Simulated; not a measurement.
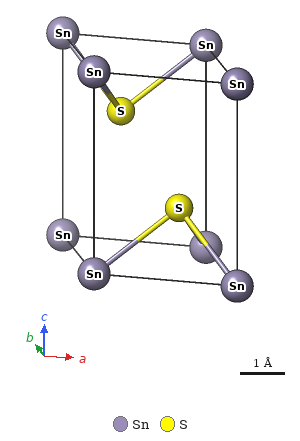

Lattice vibrations of crystalline SnS₂ relaxed at 30 GPa, at the zone centre. Style: ball-and-stick. Shown: the cell of the calculation, slightly off an axis.

These are results of DFT PBE, scalar-relativistic, plane waves, PAW, not measurements.

Input file:
```yaml
crystal:
  lattice:
    - [3.4690253535, 0.0, 0.0]
    - [-1.7345126767, 3.0042640825, 0.0]
    - [0.0, 0.0, 4.8251973701]
  atoms:
    - { symbol: Sn, position: [0.0, 0.0, 0.0] }
    - { symbol: S, position: [0.6666666667, 0.3333333333, 0.3025418114] }
    - { symbol: S, position: [0.3333333333, 0.6666666667, 0.6974581886] }
basis:
  ecutwfc: 420
kpoints:
  mp_grid: { grid: [12, 12, 10] }
hamiltonian:
  xc: pbe
scf:
  occupations: { method: fermi_dirac, width: 0.15 }
output:
  eigenvalues: true
phonons:
  method: dfpt
  eigenvectors: true
```

Launched with:
```bash
dft run input.yaml --threads 1 --pin off --max-ram 3072MiB --backend cpu --events-out ev --progress --plain --runs-dir out
```

The frequencies depend somewhat on the k-mesh and the smearing.

**Give the spectrum at this point.**

The calculation's cell holds 3 atoms, so there are 6 optical modes, in 4 levels. The optical modes span E_u + E_g + A₁g + A₂u. No level is unstable.

```json
{"level": "1", "symmetry": "E_u", "frequency (cm⁻¹)": "260", "activity": "infrared-active"}
{"level": "2", "symmetry": "E_g", "frequency (cm⁻¹)": "315", "activity": "Raman-active"}
{"level": "3", "symmetry": "A₁g", "frequency (cm⁻¹)": "358", "activity": "Raman-active"}
{"level": "4", "symmetry": "A₂u", "frequency (cm⁻¹)": "368", "activity": "infrared-active"}
```

In this calculation the crystal has no gap, so free carriers would screen its infrared response.

The modes drawn as arrows (one member of each degenerate set):

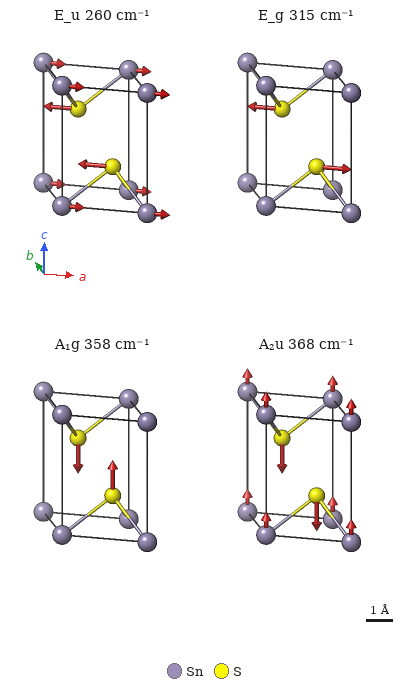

Timing: the PBE phonon run behind this took 2.8 min of wall time on one thread of Arm Neoverse V1, with a peak memory of 1.3 GiB. The host was shared, so the time is rough. The program was a development build.
